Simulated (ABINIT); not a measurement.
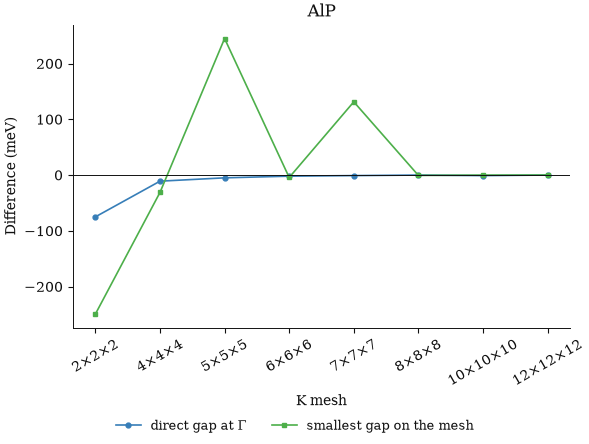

Gaps of AlP, space group P1 (No. 1), 2 atoms in the cell, atoms moved at random, drawn with an rms of 0.05 Å (a = 3.85 Å, b = 3.85 Å, c = 3.85 Å, α = 60.00°, β = 60.00°, γ = 60.00°) as the k mesh is raised, all else fixed. The plot shows differences from the last run. Method: PBEsol, PseudoDojo NC SR PBEsol v0.4 stringent, no spin polarisation, no spin-orbit coupling, 599 eV cutoff, Fermi-Dirac smearing of 0.05 eV (ABINIT 10.8.3 (patched build)).

Question: Which k mesh is enough for 10 meV?

Answer: The direct gap at Γ starts −75 meV from the last run and stays within 10 meV of it from 5×5×5 on. The smallest gap on the mesh also hangs on how near the points fall to the band edges: over the last three meshes it lies between 1.253 and 1.253 eV.

| k mesh | direct gap at Γ (eV) | smallest gap on the mesh (eV) |
| --- | --- | --- |
| 2×2×2 | 2.976 | 1.004 |
| 4×4×4 | 3.040 | 1.222 |
| 5×5×5 | 3.046 | 1.498 |
| 6×6×6 | 3.049 | 1.249 |
| 7×7×7 | 3.050 | 1.385 |
| 8×8×8 | 3.051 | 1.253 |
| 10×10×10 | 3.050 | 1.253 |
| 12×12×12 | 3.051 | 1.253 |

LDA, GGA and most meta-GGA functionals understate gaps.

Timing: 8 timed runs behind this (PBEsol single point; inputs of 2 atoms) took 3.1 s to 4.2 min of wall time each (median 44 s), on one thread of Arm Neoverse V1. Launch command: `abinit run.abi > log 2>&1`. The hosts were shared, so the times are rough.
